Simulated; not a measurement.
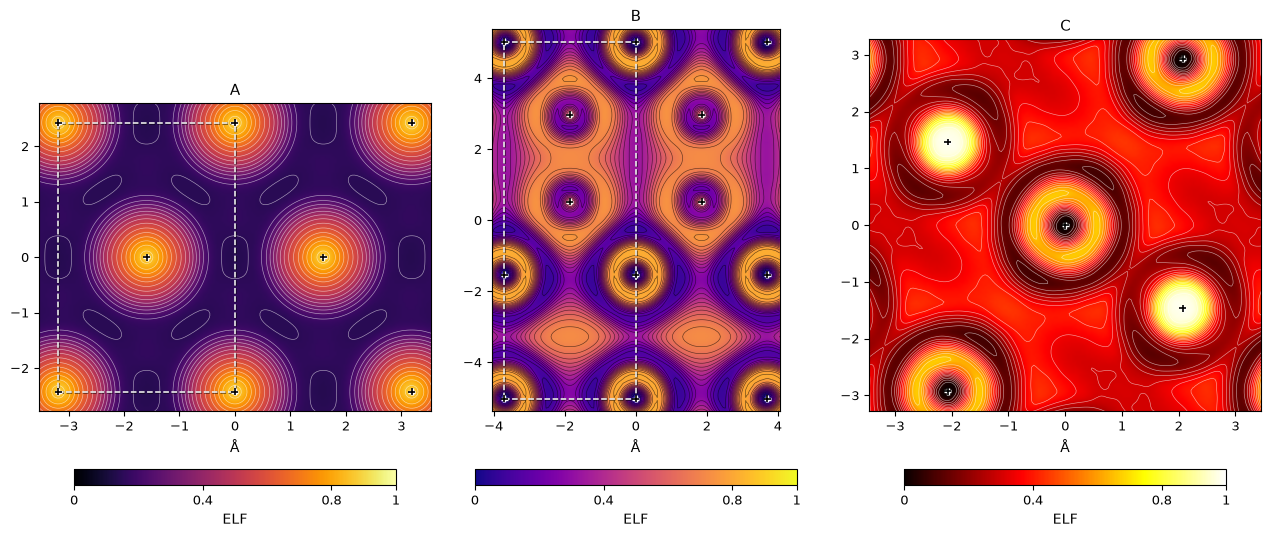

The electron localisation function of 3 systems, each on a plane through atoms (crosses mark nuclei in the plane).

All numbers below come from DFT r2SCAN, scalar-relativistic, plane waves, PAW.

System 1: Ag, the (110) plane of the conventional cell. Space group I4/mmm; a structure from a database of computed crystals, not necessarily the ambient phase; changed on purpose from its base cell (strain +0.050 along x and y, -0.025 along z, atoms carried along); computed pressure about −6 GPa in this cell; computed without spin polarisation.

System 2: Zr3Si2, the (110) plane of the conventional cell. Space group P42₁2; a cell that goes back to a database of computed crystals (as listed there, or changed since), not necessarily the ambient phase; not relaxed (largest force 0.6 eV/Å).

```
CELL_PARAMETERS angstrom
7.10844 0.00000 0.00000
0.00000 7.10844 0.00000
0.00000 0.00000 3.70513
ATOMIC_POSITIONS crystal
Zr 0.17391 0.17391 0.50000
Zr 0.82609 0.82609 0.50000
Zr 0.32609 0.67391 0.50000
Zr 0.67391 0.32609 0.50000
Zr 0.00000 0.50000 0.02834
Zr 0.50000 0.00000 0.97166
Si 0.62195 0.62195 0.00000
Si 0.37805 0.37805 0.00000
Si 0.87805 0.12195 0.00000
Si 0.12195 0.87805 0.00000
```

System 3: TiCo3, the (100) plane of the calculation cell. Space group Pm-3m; spin-polarised.

```xyz
16
Lattice="-3.5872 3.5872 3.5872 3.5872 -3.5872 3.5872 3.5872 3.5872 -3.5872" Properties=species:S:1:pos:R:3 pbc="T T T"
Ti    0.0000    0.0000    0.0000
Ti    0.0000    0.0000    3.5872
Ti    0.0000    3.5872    0.0000
Ti    3.5872    0.0000    0.0000
Co    0.0000    1.7936    1.7936
Co    3.5872   -1.7936    1.7936
Co    3.5872    1.7936   -1.7936
Co    3.5872    1.7936    1.7936
Co    1.7936    0.0000    1.7936
Co   -1.7936    3.5872    1.7936
Co    1.7936    3.5872    1.7936
Co    1.7936    3.5872   -1.7936
Co    1.7936    1.7936    0.0000
Co    1.7936    1.7936    3.5872
Co   -1.7936    1.7936    3.5872
Co    1.7936   -1.7936    3.5872
```

**Match each panel to its system.**

Panel A is system 1, Ag: the plane holds Ag. Ag–Ag (2.90 Å): the ELF is about 0.15 at the midpoint; no localised pair shows between them. Panel B is system 2, Zr3Si2: the plane holds Zr and Si. Si–Si (2.45 Å): the ELF peaks at about 0.75 between the atoms. Panel C is system 3, TiCo3: the plane holds Ti and Co. Ti–Co (2.54 Å): the ELF is about 0.20 at the midpoint (no shared electron pair shows on this line).

Wall times: r2SCAN single point (2 runs), 21 to 63 s each; r2SCAN cell relaxation (16 atoms), 6 min. They ran on 2 threads of virtual AMD Turin (Zen 5). Launch command: `dft run input.yaml --threads 2 --pin off --max-ram 5120MiB --backend cpu --events-out ev --progress --plain --runs-dir out`. The times give a sense of scale, and aren't a controlled comparison. The hosts were shared, and the program was a development build.
